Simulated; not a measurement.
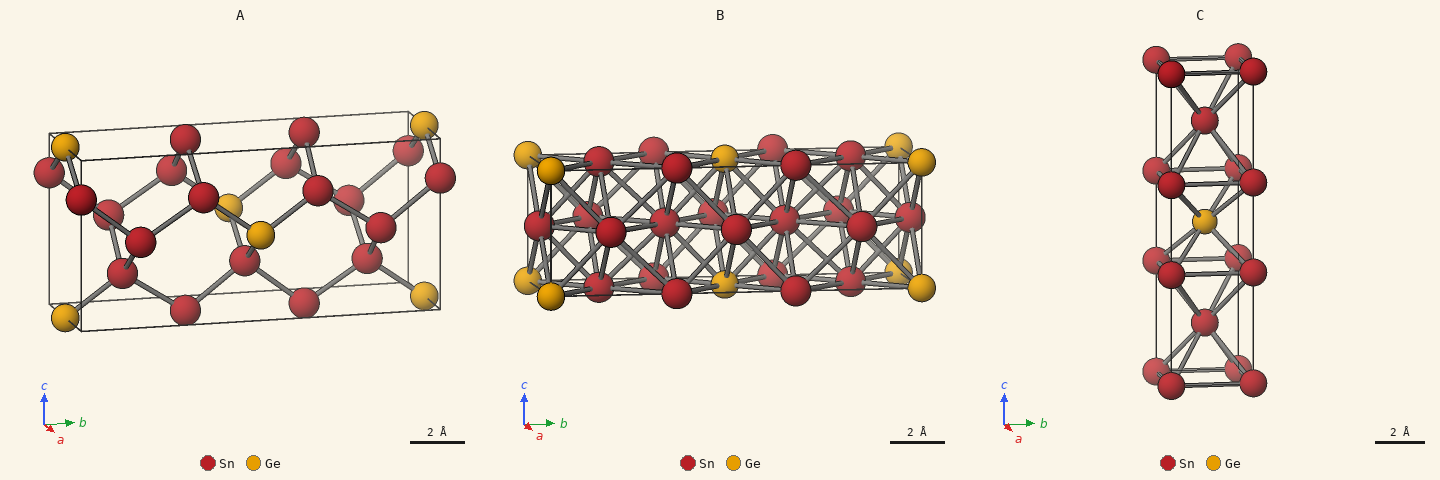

Three structures of Sn5Ge, each relaxed to rest (conventional cells in solid outline, small ones repeated, each panel with its own scale). Method: DFT PBE, scalar-relativistic, plane waves, PAW, without spin polarisation.

### Give the type and space group of each panel.

A: 12 atoms a cell on a body-centred orthorhombic lattice, Imm2; B: 12 atoms a cell on a base-centred orthorhombic lattice, Cmmm; C: 6 atoms a cell on a primitive tetragonal lattice, P4/mmm.

### Which of these is lowest in energy, and how far above it do the others lie?

A, then C (+85 meV/atom) and B (+97 meV/atom), energies at zero smearing.

### Collect the results in a table.

| panel | structure | E − E(lowest) (meV/atom) | volume (Å³/atom) | gap (eV) |
| --- | --- | --- | --- | --- |
| A | Imm2 | 0 | 34.5 | metal |
| C | P4/mmm | 85 | 26.4 | metal |
| B | Cmmm | 97 | 26.6 | metal |

Some of these may be structure types tried for this composition rather than known phases, and the most stable form need not be among them. Gaps are taken on the k-mesh, the band path or extra points of each run.

Wall time of the runs with 6 atoms in the input: PBE cell relaxation (2 runs), 4 to 11 min each; PBE single point, 7.9 min. They ran on one thread of Intel Xeon 6975P-C (Granite Rapids) or Intel Xeon at 2.5 GHz (Skylake/Cascade Lake). The times give a sense of scale, and aren't a controlled comparison. The hosts were shared, so the times are rough. The program was a development build.
